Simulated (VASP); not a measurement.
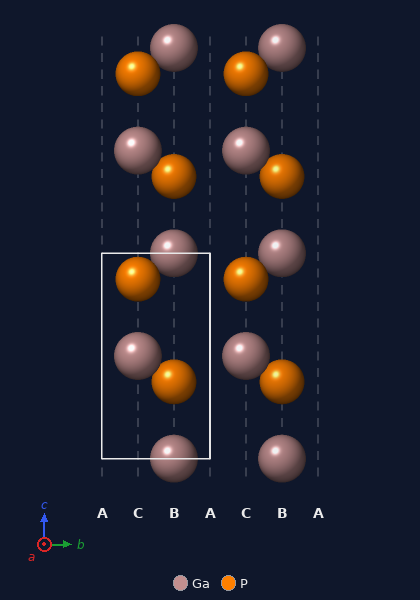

The picture looks along a close-packed row of the hexagonal mesh; c points upwards. The dashed lines mark the three columns A (0, 0), B (1/3, 2/3) and C (2/3, 1/3). The sequence starts with the first layer at or above the cell's origin.

GaP: the geometry relaxed with VASP Kohn-Sham DFT of a periodic cell, RPBE with D3(BJ), VASP PAW PBE potentials, recommended in VASP 6.6.1.

> List the layers of one repeat.

Ga(B) – P(B) – Ga(C) – P(C) (four layers in 6.14 Å).

> How are the P layers alone stacked?

P layers alone: BC, the hexagonal close-packed type.

> Which positions between or in the P layers do the other atoms fill?

Ga: two tetrahedral sites, counted in one hexagonal cell.

> What short polytype symbol fits?

Polytype symbol 2H, the symbol of a tetrahedral polytype (number of double layers in the repeat and lattice).

The RPBE+D3(BJ) cell relaxation behind this (4 atoms in its input) took 78 s on one MPI rank of Intel Xeon 6975P-C (Granite Rapids). Launch command: `mpirun -np 1 vasp_std > vasp.out`. The host was shared with other jobs.
